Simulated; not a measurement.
**Li2CuO2 (Immm): one cell, many starting occupations**

DFT+U has many self-consistent solutions. How far apart do the states of Li2CuO2 (Immm) lie when only the starting occupations change? Cell and atoms stay fixed.

Method: DFT LDA+U (U_eff = 2 eV on Cu d), plane waves, PAW.

### Step 1. The system as given

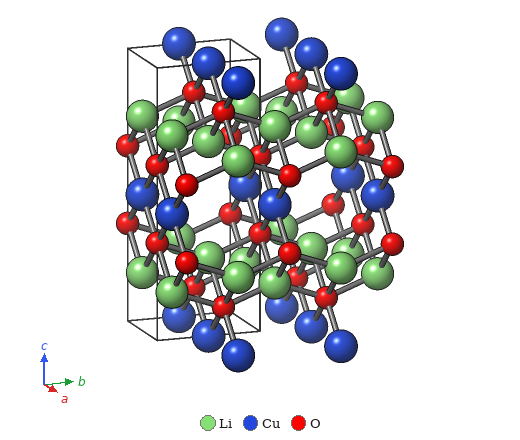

The starting structure, seen slightly off an axis (lithium green, copper blue, oxygen red). 2×2×1 cells are drawn. Atoms on the faces are drawn again on the opposite ones. The cell drawn here is the conventional one.

Structure file:

```
Li Cu O
1.0
    -1.43011    1.82724    4.68870
     1.43011   -1.82724    4.68870
     1.43011    1.82724   -4.68870
Li Cu O
2 1 2
Direct
  0.78690 0.28690 0.50000
  0.21310 0.71310 0.50000
  0.50000 0.00000 0.50000
  0.35770 0.35770 0.00000
  0.64230 0.64230 0.00000
```

Magnetic order typed: ferromagnetic.

The runs: from atoms, symmetry kept, no search; natural orbitals of the symmetric run, filled by rank; random orbitals: single harmonics, first filling; random orbitals: fully mixed, first filling; random orbitals: drawn by pairs, first filling; from atoms, default search.

### Step 2. From atoms, symmetry kept, no search

Contents of input.yaml:

```yaml
crystal:
  lattice:
    - [-1.43011015, 1.82724019, 4.6887005]
    - [1.43011015, -1.82724019, 4.6887005]
    - [1.43011015, 1.82724019, -4.6887005]
  atoms:
    - { symbol: Li, position: [0.7869, 0.2869, 0.5] }
    - { symbol: Li, position: [0.2131, 0.7131, 0.5] }
    - { symbol: Cu, position: [0.5, 0.0, 0.5], spin: 1.0 }
    - { symbol: O, position: [0.3577, 0.3577, 0.0] }
    - { symbol: O, position: [0.6423, 0.6423, 0.0] }
basis:
  ecutwfc: 420
  ecutrho_ratio: 4
kpoints:
  mp_grid: { grid: [8, 8, 8] }
hamiltonian:
  xc: lda
  hubbard: { sites: [{ site: 2, l: d, u_eff: 2.0 }] }
scf:
  occupations: { method: gaussian, width: 0.05 }
  lower_state_search: "off"
  max_iter: 150
output:
  forces: true
  stress: true
  eigenvalues: true
  populations: true
  hubbard: { sites: [{ site: 2, l: d }] }
magnetization:
  spin_polarized: true
```

Run with:

```bash
dft run input.yaml --threads 4 --pin off --max-ram 6144MiB --backend cpu --events-out ev --progress --plain --runs-dir out
```

What it wrote (excerpt; [...] marks lines left out):

```text
Warning: RAYON_NUM_THREADS=4 ignored (pool sized by the plan → 4); use --threads N
[...]
Li: projections on atomic orbitals take those of the free atom 1s2 2s1, of charge +0.00 (hamiltonian.pseudopotentials.projection_atoms); the dataset's partial waves leave at most 8.9e-11 of an orbital's norm unspanned inside its sphere
Cu: projections on atomic orbitals take those of the free atom [Ne] 3s2 3p6 3d10 4s1, of charge +0.00 (hamiltonian.pseudopotentials.projection_atoms); the dataset's partial waves leave at most 2.0e-6 of an orbital's norm unspanned inside its sphere
[...]
Occupation matrices written to <dir>
--- Löwdin populations: 5 sites ---
  site symbol       q [e]    m [muB]
     0     Li      2.2934    -0.0011
     1     Li      2.2934    -0.0011
     2     Cu     17.9938     0.4887
     3      O      7.0732     0.2527
     4      O      7.0732     0.2527
  spilling = 0.007376 (of n_electrons = 37.000000)
--- Occupation matrices: 1 shell (run DFT+U table (all-electron-ortho-atomic); ε = 1.85e-3) ---
  Cu2 d_3D: site group D2h (mmm)
  Cu2 d_3D up     Tr n = 4.9557  λ = 0.968 0.993 0.997 0.998 0.999  [x2-y2 0.86 Ag(1.00) | xz 1.00 B2g(1.00) | 3× yz 0.33 Ag(0.33)]
  Cu2 d_3D dn     Tr n = 4.4446  λ = 0.488 0.963 0.997 0.998 0.999  [xz 1.00 B2g(1.00) | x2-y2 0.86 Ag(1.00) | 3× yz 0.33 Ag(0.33)]
  Tr n, λ and their labels are of the run-group-symmetrised matrices; stabiliser: 8 of 16 elements of G0×{1,Θ} (closed), max defect 2.3e-15 at τ = 3.9e-4
```

It took 8.1 s on 4 threads of Arm Neoverse V1, shared host; peak memory 0.53 GiB.

End state: a gap on the mesh of 0.09 eV, pressure -6.0 GPa, moments in spheres Cu 0.56; O 0.20 μB, largest force component 0.04 eV/Å, 8 symmetry operations imposed.

How the shells are filled (orbitals counted by the eigenvalues of the occupation matrices):

| shell | channel | electrons | over 0.8 | 0.2 to 0.8 | under 0.2 |
| --- | --- | --- | --- | --- | --- |
| Cu 3d (atom 3) | up | 4.96 | 5 | 0 | 0 |
| Cu 3d (atom 3) | down | 4.44 | 4 | 1 | 0 |

### Step 3. Natural orbitals of the symmetric run, filled by rank

input.yaml: that of step 2 with these lines changed.

```diff
@@ -18,3 +18,21 @@
   xc: lda
-  hubbard: { sites: [{ site: 2, l: d, u_eff: 2.0 }] }
+  hubbard:
+    sites:
+      - { site: 2, l: d, u_eff: 2.0, starting_ns: [{ spin: up, occupation_matrix: s2up }, { spin: down, occupation_matrix: s2down }] }
+    occupation_matrices:
+      s2up:
+        matrix:
+          - [0.97, 0.0, 0.0, 0.0, 0.0]
+          - [0.0, 0.97, 0.0, 0.0, 0.0]
+          - [0.0, 0.0, 0.97, 0.0, 0.0]
+          - [0.0, 0.0, 0.0, 0.97, 0.0]
+          - [0.0, 0.0, 0.0, 0.0, 0.97]
+      s2down:
+        matrix:
+          - [0.97, 0.0, 0.0, 0.0, 0.0]
+          - [0.0, 0.02, 0.0, 0.0, 0.0]
+          - [0.0, 0.0, 0.97, 0.0, 0.0]
+          - [0.0, 0.0, 0.0, 0.97, 0.0]
+          - [0.0, 0.0, 0.0, 0.0, 0.97]
+    ns_hold: { iters: 10 }
 scf:
@@ -29,2 +47,6 @@
   hubbard: { sites: [{ site: 2, l: d }] }
+  write_density: true
+  write_potential: true
+  elf: true
+  volumetric_format: npy
 magnetization:
```

The typed matrices put 0.97 on the chosen orbitals and 0.02 on the others, and are held for 10 cycles.

Run with:

```bash
dft run input.yaml --threads 4 --pin off --max-ram 6144MiB --backend cpu --events-out ev --progress --plain --runs-dir out
```

What it wrote:

```text
Warning: RAYON_NUM_THREADS=4 ignored (pool sized by the plan → 4); use --threads N
basis.fft_grid_basis auto: the FFT boxes are laid along the combinations [[1, -1, 0], [0, 1, 0], [0, 1, 1]] of the cell's own vectors, 4.641, 5.231 and 2.860 Å long. The dense box has 32×36×20 points. Along the cell's own vectors, as sized, it would have 36×36×36, 2.02 times as many. Of the 8 symmetry operations that the crystal satisfies within crystal.symmetry.tolerance (time reversal apart; of a slab, those that keep its plane) the dense box along the cell's own vectors carries 8, and the one as laid loses 6 of those. basis.fft_grid_basis: typed keeps the cell's own vectors: state it where this run's energies or levels are differenced outside the engine with another run's, or held beside a run that keeps those vectors. Those combinations have planes normal to reciprocal vector 3, as the cell's own vectors have. Each planar average written beside output.write_density, output.write_potential has a row for each plane of the box: 20. The volumetric files lie along those combinations, not along the cell's own vectors: a cube or XSF file states them, and fields.json those of NumPy files.
Li: projections on atomic orbitals take those of the free atom 1s2 2s1, of charge +0.00 (hamiltonian.pseudopotentials.projection_atoms); the dataset's partial waves leave at most 8.9e-11 of an orbital's norm unspanned inside its sphere
Cu: projections on atomic orbitals take those of the free atom [Ne] 3s2 3p6 3d10 4s1, of charge +0.00 (hamiltonian.pseudopotentials.projection_atoms); the dataset's partial waves leave at most 2.0e-6 of an orbital's norm unspanned inside its sphere
O: projections on atomic orbitals take those of the free atom [He] 2s2 2p4, of charge +0.00 (hamiltonian.pseudopotentials.projection_atoms); the dataset's partial waves leave at most 1.9e-8 of an orbital's norm unspanned inside its sphere
Engine: dft, aarch64-unknown-linux-gnu
Pseudopotentials: kind: paw
Pseudopotential: Li, paw, valence charge 3, recommended cutoff 420 eV (normal), Li.paw
Pseudopotential: Cu, paw, valence charge 19, recommended cutoff 420 eV (normal), Cu.paw
Pseudopotential: O, paw, valence charge 6, recommended cutoff 420 eV (normal), O.paw
Functional definition: SPW92
  exchange = slater_x
  correlation = pw_c
Crystal: 5 atoms, lattice volume = 49.009 Å³
Basis set: ecut = 420 eV, 949 PW (Γ), FFT grids on a1−a2, a2, a2+a3
Bands: 24, of which v1, the nominal top of the filled ones, is band 19 counted from 1 (18 counted from 0)
Symmetry: 8 space group operations
Space group: Immm (ITA 71), of the structure as read, at distance tolerance 3.7e-5 Å
Magnetic group: BNS 71.533 (UNI 631), of the structure as read, at distance tolerance 3.7e-5 Å
k-points: 95 of 512
Non-local potential: Li, projectors of the file, l = 0: 3, l = 1: 2, l = 2: 1
Non-local potential: Cu, projectors of the file, l = 0: 3, l = 1: 2, l = 2: 3, l = 3: 1
Non-local potential: O, projectors of the file, l = 0: 2, l = 1: 2, l = 2: 1
PAW form: soft (Blöchl's): semilocal exchange-correlation on the pseudo side does not see the compensation charge
PAW frozen core: Cu, regenerated for the run's functional, and the local potential with it (the file was generated under x = pbe(κ = 0.804, μ = 0.2195149727645171), c = pbe(β = 0.06672455060314922))
PAW frozen core: O, regenerated for the run's functional, and the local potential with it (the file was generated under x = pbe(κ = 0.804, μ = 0.2195149727645171), c = pbe(β = 0.06672455060314922))
PAW one-centre angular grid: Li, 110 points (default); XC on 64 Gauss nodes
PAW one-centre angular grid: Cu, 590 points (default); XC on 64 Gauss nodes
PAW one-centre angular grid: O, 110 points (default); XC on 64 Gauss nodes
Initial density: superposition of atomic densities (chi_scale 0.1, normalization cell, long waves kept (reshape's long-wave potential 0.11 eV rms))
Starting moments: Σ|m| = 1 μB on 1 of 5 sites
Initial wavefunctions: pseudopotential atomic-orbital guess
Functional: x = slater, c = lda
SCF iter   1: F=—  HF=-8071.354279 eV  |F-HF|=—  |Δ(HF+E_count)|=         —  Δρ=5.30e-2 (↑2.54e-2 ↓5.30e-2)  dr2=1.90e0  dr2_m=3.11e-1  M=1.000 μB ∫|m|=1.038 μB  β_m=0.30  ethr=3.10e-3  ⟨swp⟩=5.0  Hψ=17384  notcnv=0
preconditioner: auto → none  [insulator: Δε(μ)=0.159 eV  Ē_g=13.197 eV  σ=0.050 eV  W_gap=0.97  n_scr=10 (ndim 8)  ℏωp=26.5 eV  f_vac=0.000  D(μ)=0.01/eV (n_scr^D=0)  ε∞_Penn≈5.0]
SCF iter   2: F=—  HF=-8070.950162 eV  |F-HF|=—  |Δ(HF+E_count)|=   4.04e-1  Δρ=3.11e-2 (↑1.71e-2 ↓3.11e-2)  dr2=4.59e-1  dr2_m=1.51e-1  M=1.000 μB ∫|m|=1.046 μB  β_m=0.30  ethr=3.10e-3  ⟨swp⟩=2.1  Hψ=8371  notcnv=0  defer=228
SCF iter   3: F=—  HF=-8070.975361 eV  |F-HF|=—  |Δ(HF+E_count)|=   2.52e-2  Δρ=2.19e-2 (↑1.11e-2 ↓2.19e-2)  dr2=6.34e-2  dr2_m=1.05e-1  M=1.000 μB ∫|m|=1.051 μB  β_m=0.30  ethr=1.24e-3  ⟨swp⟩=2.5  Hψ=7601  notcnv=0  defer=228
SCF iter   4: F=—  HF=-8071.021810 eV  |F-HF|=—  |Δ(HF+E_count)|=   4.64e-2  Δρ=1.17e-2 (↑1.17e-2 ↓1.09e-2)  dr2=4.72e-2  dr2_m=3.92e-2  M=1.000 μB ∫|m|=1.060 μB  β_m=1.00  ethr=1.71e-4  ⟨swp⟩=2.0  Hψ=8019  notcnv=0  defer=233
SCF iter   5: F=—  HF=-8071.057397 eV  |F-HF|=—  |Δ(HF+E_count)|=   3.56e-2  Δρ=3.27e-3 (↑3.27e-3 ↓2.25e-3)  dr2=7.28e-3  dr2_m=7.94e-4  M=1.000 μB ∫|m|=1.079 μB  β_m=0.30  ethr=1.28e-4  ⟨swp⟩=2.0  Hψ=7185  notcnv=0  defer=233
SCF iter   6: F=—  HF=-8071.068782 eV  |F-HF|=—  |Δ(HF+E_count)|=   1.14e-2  Δρ=2.37e-3 (↑2.37e-3 ↓1.49e-3)  dr2=3.69e-3  dr2_m=4.83e-4  M=1.000 μB ∫|m|=1.080 μB  β_m=0.30  ethr=1.97e-5  ⟨swp⟩=2.5  Hψ=6815  notcnv=0  defer=233
Mixer restart at iter 6: flushing history
spin-set hold released at iteration 6 (site moments contracting): the magnetisation degrees of freedom join the quasi-Newton model from the next iteration; the mixer history was flushed
SCF iter   7: F=—  HF=-8071.071787 eV  |F-HF|=—  |Δ(HF+E_count)|=   3.00e-3  Δρ=1.47e-3 (↑1.13e-3 ↓1.47e-3)  dr2=2.33e-4  dr2_m=7.10e-4  M=1.000 μB ∫|m|=1.080 μB  β_m=0.51  ethr=9.97e-6  ⟨swp⟩=2.3  Hψ=5884  notcnv=0  defer=233
SCF iter   8: F=—  HF=-8071.077363 eV  |F-HF|=—  |Δ(HF+E_count)|=   5.58e-3  Δρ=4.07e-3 (↑2.59e-3 ↓4.07e-3)  dr2=1.56e-2  dr2_m=3.48e-4  M=1.000 μB ∫|m|=1.082 μB  β_m=0.51  ethr=6.31e-7  ⟨swp⟩=2.7  Hψ=9176  notcnv=0  defer=233
SCF iter   9: F=—  HF=-8071.074998 eV  |F-HF|=—  |Δ(HF+E_count)|=   2.36e-3  Δρ=4.06e-4 (↑1.64e-4 ↓4.06e-4)  dr2=3.99e-5  dr2_m=3.09e-5  M=1.000 μB ∫|m|=1.081 μB  β_m=0.64  ethr=6.31e-7  ⟨swp⟩=2.2  Hψ=9799  notcnv=0  defer=235
[... 3 lines left out ...]
SCF iter  12: F=—  HF=-8071.075354 eV  |F-HF|=—  |Δ(HF+E_count)|=         —  Δρ=7.96e-5 (↑7.96e-5 ↓6.25e-5)  dr2=6.16e-6  dr2_m=1.97e-7  M=1.000 μB ∫|m|=1.082 μB  β_m=0.68  ethr=9.18e-9  ⟨swp⟩=1.0  Hψ=4323  notcnv=0  defer=235
SCF iter  13: F=—  HF=-8071.245128 eV  |F-HF|=—  |Δ(HF+E_count)|=   1.70e-1  Δρ=8.75e-3 (↑8.61e-5 ↓8.75e-3)  dr2=3.06e-2  dr2_m=8.69e-3  M=1.000 μB ∫|m|=1.080 μB  β_m=0.14  ethr=9.18e-9  ⟨swp⟩=2.5  Hψ=8464  notcnv=0  defer=235
SCF iter  14: F=—  HF=-8071.248655 eV  |F-HF|=—  |Δ(HF+E_count)|=   3.53e-3  Δρ=4.84e-3 (↑1.57e-3 ↓4.84e-3)  dr2=4.81e-3  dr2_m=4.37e-3  M=1.000 μB ∫|m|=1.081 μB  β_m=0.18  ethr=9.18e-9  ⟨swp⟩=3.8  Hψ=13297  notcnv=0  defer=232
SCF iter  15: F=—  HF=-8071.258221 eV  |F-HF|=—  |Δ(HF+E_count)|=   9.57e-3  Δρ=3.11e-3 (↑1.54e-3 ↓3.11e-3)  dr2=1.14e-3  dr2_m=2.26e-3  M=1.000 μB ∫|m|=1.082 μB  β_m=0.37  ethr=9.18e-9  ⟨swp⟩=3.0  Hψ=10306  notcnv=0  defer=232
SCF iter  16: F=—  HF=-8071.269698 eV  |F-HF|=—  |Δ(HF+E_count)|=   1.15e-2  Δρ=9.87e-4 (↑9.68e-4 ↓9.87e-4)  dr2=1.12e-4  dr2_m=3.70e-4  M=1.000 μB ∫|m|=1.084 μB  β_m=0.47  ethr=9.18e-9  ⟨swp⟩=3.2  Hψ=11639  notcnv=0  defer=233
SCF iter  17: F=—  HF=-8071.271793 eV  |F-HF|=—  |Δ(HF+E_count)|=   2.10e-3  Δρ=2.15e-4 (↑1.87e-4 ↓2.15e-4)  dr2=8.57e-6  dr2_m=1.47e-5  M=0.999 μB ∫|m|=1.084 μB  β_m=0.52  ethr=9.18e-9  ⟨swp⟩=3.0  Hψ=10227  notcnv=0  defer=232
SCF iter  18: F=—  HF=-8071.271793 eV  |F-HF|=—  |Δ(HF+E_count)|=   6.72e-9  Δρ=7.27e-5 (↑7.27e-5 ↓6.92e-5)  dr2=8.77e-7  dr2_m=1.92e-6  M=0.999 μB ∫|m|=1.084 μB  β_m=0.71  ethr=9.18e-9  ⟨swp⟩=2.0  Hψ=8083  notcnv=0  defer=232
iter 19 did not close the SCF: its close was put off for a magnetic moment that had not settled (scf_convergence_deferred on its scf_iter line)
SCF iter  19: F=-8071.271793 eV  HF=-8071.271793 eV  |F-HF|=1.71e-8  |Δ(HF+E_count)|=   5.13e-7  Δρ=1.26e-5 (↑1.26e-5 ↓1.14e-5)  dr2=1.09e-8  dr2_m=5.94e-8  M=0.999 μB ∫|m|=1.084 μB  β_m=0.84  ethr=2.70e-10  ⟨swp⟩=10.6  Hψ=29986  notcnv=0
SCF iter  20: F=-8071.271793 eV  HF=-8071.271793 eV  |F-HF|=3.38e-9  |Δ(HF+E_count)|=   3.00e-8  Δρ=3.86e-6 (↑1.33e-6 ↓3.86e-6)  dr2=4.96e-9  dr2_m=2.59e-9  M=0.999 μB ∫|m|=1.084 μB  ethr=2.96e-11  ⟨swp⟩=4.5  Hψ=22782  notcnv=0
SCF 1 converged in 20 iterations: F = -8071.271793 eV  dr2 = 4.96e-9
SCF converged after 20 iterations
Magnetization: 0.9993 μB (18.9996 up, 18.0004 down)
Absolute magnetization: 1.0733 μB (∫|ρ↑−ρ↓|, with the PAW one-centre terms)
Spin contamination: 0.0015 ħ² per cell (⟨S²⟩ above its minimum at these occupations)
Per-site moments (μB) at R_I (Å): [(0.005246975107499379, 0.8019488519792282), (0.005246975107499353, 0.8019488519792279), (0.5623710124958319, 0.8068408799758963), (0.19683377074816855, 0.8019488519792282), (0.1968337707481685, 0.8019488519792279)]
Free energy (F): -8071.271793 eV
Harris-Foulkes:  -8071.271793 eV  (|F-HF|=3.38e-9)
Internal energy: -8071.271743 eV  (E = F + TS)
E sigma→0 (E₀):  -8071.271768 eV
Entropy (-TS):   -0.000051 eV (-0.010 meV/atom)
Fermi energy:    6.698783 eV
--- Per-component energies (eV) ---
  E_band       = -714.095082
  E_kinetic    = 691.690829
  E_local      = -6642.601418  (includes V_loc(G=0)·N_el)
  E_nonlocal   = 427.351820
  E_hartree    = 2845.177424
  E_xc         = -255.509725
  E_vxc        = -329.950133  (∫ρ·V_xc dr)
  E_hubbard    = 0.334653  (on-site DFT+U / exact-exchange correction)
  E_vhub       = -8.730977  (the Hubbard potential's part of the band-sum identity)
  E_paw        = -1921.430475  (= ΣΔE_a)
  E_vpaw       = -542.218193  (= ΣTr[D̂ρ^β])
  E_aug_tail   = 0.005230  (compensation charges beyond the density's cutoff)
  E_ewald      = -3216.933584
  E_core_change = 0.643503  (= ΣΔE_core)
  E_smearing   = -0.000051  (= −TS)
  E_closure    = 0.000000  (closes the sum)
  Σ components = -8071.271793   (vs F -8071.271793, Δ=0.00e0)
--- Specified on-site occupations, and those of the state reported ---
  electrons in the specified blocks: 8.7500 specified, 9.4003 found
  site 2 (l=d) ↓: largest change of an orbital's occupation 0.4676; electrons 3.9000 specified, 4.4446 found; spectral distance 0.4701
  site 2 (l=d) ↑: largest change of an orbital's occupation 0.0288; electrons 4.8500 specified, 4.9557 found; spectral distance 0.0541
--- Forces (eV/Å), atoms counted from 1 ---
  atom   1  Li    -0.00000000     0.00000000     0.04246441
  atom   2  Li     0.00000000     0.00000000    -0.04246441
  atom   3  Cu     0.00000000     0.00000000     0.00000000
  atom   4  O     -0.00000000     0.00000000     0.04307263
  atom   5  O      0.00000000     0.00000000    -0.04307263
  max |Σ_I F_I| component: 1.04e-28 eV/Å
--- Stress (GPa, compression-positive) ---
       -6.123299       0.000000       0.000000
        0.000000      -3.700912      -0.000000
        0.000000      -0.000000      -8.087088
  P = ⅓ Tr σ = -5.9704 GPa (-59.704 kbar)
--- Band table (eV; the first three rows and the last of 190) ---
  k-point 0 ↑: bands = ["-105.5029", "-63.5452", "-63.5450", "-62.8073", "-36.6733", "-36.4983", "-11.6668", "-10.7340", "0.1170", "0.6374", "1.6005", "2.6760", "3.1826", "3.5180", "3.5492", "4.2772", "4.3005", "4.3188", "6.1574", "8.6582", "11.9795", "16.3277", "16.5839", "17.5291"]
  k-point 1 ↑: bands = ["-105.5027", "-63.5475", "-63.5447", "-62.8072", "-36.6574", "-36.5080", "-11.5629", "-10.7378", "0.3166", "0.6616", "1.6921", "2.5112", "2.7144", "3.2464", "3.8633", "3.9380", "4.1679", "4.3654", "6.1280", "9.1917", "12.6803", "15.1002", "17.3139", "17.5783"]
  k-point 2 ↑: bands = ["-105.5023", "-63.5531", "-63.5440", "-62.8070", "-36.6190", "-36.5314", "-11.2981", "-10.7491", "0.7624", "0.8315", "1.6614", "1.9679", "2.0276", "3.0907", "3.3970", "3.9405", "4.2469", "4.4211", "6.1138", "9.8296", "13.9386", "14.7717", "16.5871", "16.6497"]
  k-point 94 ↓: bands = ["-104.7740", "-62.6566", "-62.6560", "-62.4798", "-36.6626", "-36.4897", "-11.1345", "-10.6775", "0.9908", "2.2830", "2.4739", "2.4956", "3.0822", "3.6150", "3.6901", "3.7616", "4.1357", "5.4326", "7.8426", "9.9102", "12.2468", "16.0319", "17.0442", "17.7345"]
Occupation matrices written to <dir>
--- Löwdin populations: 5 sites ---
  site symbol       q [e]    m [muB]
     0     Li      2.2934    -0.0011
     1     Li      2.2934    -0.0011
     2     Cu     17.9938     0.4887
     3      O      7.0732     0.2527
     4      O      7.0732     0.2527
  spilling = 0.007376 (of n_electrons = 37.000000)
--- Occupation matrices: 1 shell (run DFT+U table (all-electron-ortho-atomic); ε = 7.56e-4) ---
  Cu2 d_3D: site group D2h (mmm)
  Cu2 d_3D up     Tr n = 4.9557  λ = 0.968 0.993 0.997 0.998 0.999  [x2-y2 0.86 Ag(1.00) | xz 1.00 B2g(1.00) | z2 0.86 Ag(1.00) | 2× yz 0.50 B1g(0.50)]
  Cu2 d_3D dn     Tr n = 4.4446  λ = 0.488 0.963 0.997 0.998 0.999  [xz 1.00 B2g(1.00) | x2-y2 0.86 Ag(1.00) | z2 0.86 Ag(1.00) | 2× yz 0.50 B1g(0.50)]
  specified occupation → Cu2 d_3D up: matrix, ‖Δ‖_F = 0.0541, Tr Δ = -0.1057, displaced = 0.0550, d_λ = 0.0541; orbital distance = 0.0000
  specified occupation → Cu2 d_3D dn: matrix, ‖Δ‖_F = 0.4701, Tr Δ = -0.5446, displaced = 0.2794, d_λ = 0.4701; orbital distance = 0.0000
  Tr n, λ and their labels are of the run-group-symmetrised matrices; stabiliser: 8 of 16 elements of G0×{1,Θ} (closed), max defect 2.3e-15 at τ = 1.6e-4
```

It took 10 s on 4 threads of Arm Neoverse V1, shared host; peak memory 0.55 GiB.

It ends with a gap on the mesh of 0.09 eV, pressure -6.0 GPa, moments in spheres Cu 0.56; O 0.20 μB, largest force component 0.04 eV/Å, 8 symmetry operations imposed.

The shells' filling, with natural orbitals sorted by occupation:

| shell | channel | electrons | over 0.8 | 0.2 to 0.8 | under 0.2 |
| --- | --- | --- | --- | --- | --- |
| Cu 3d (atom 3) | up | 4.96 | 5 | 0 | 0 |
| Cu 3d (atom 3) | down | 4.44 | 4 | 1 | 0 |

Axes a, b and c in the maps are those of this run's conventional cell (a, b, c = 2.860, 3.654, 9.377 Å).

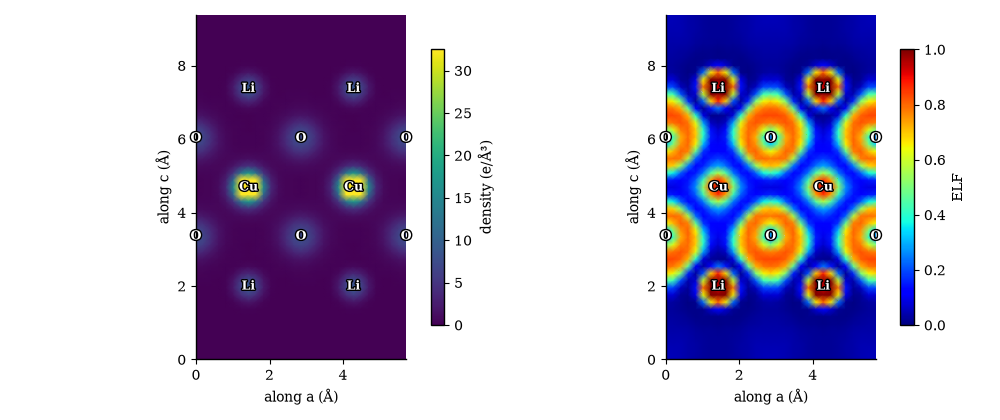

Density (left) and ELF (right) in a lattice plane of the grid's cell (edges 2.86 and 9.38 Å, at 0.000 of the third edge), which holds Li and Cu and O. Only atoms in the plane are labelled; the density scale stops at 32.50 e/Å³. Both are smooth fields of the valence electrons: close to the nuclei they are not physical.

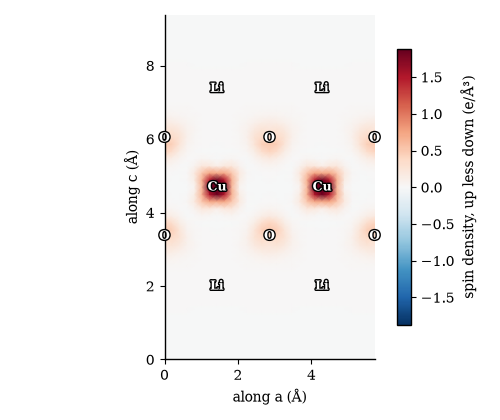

Spin density in a lattice plane of the grid's cell (edges 2.86 and 9.38 Å, at 0.000 of the third edge), which holds Li and Cu and O.

The highest ELF values outside the cores: 0.86 on the O–Li line, 0.7 Å from O.

[end of part 1 of 4]
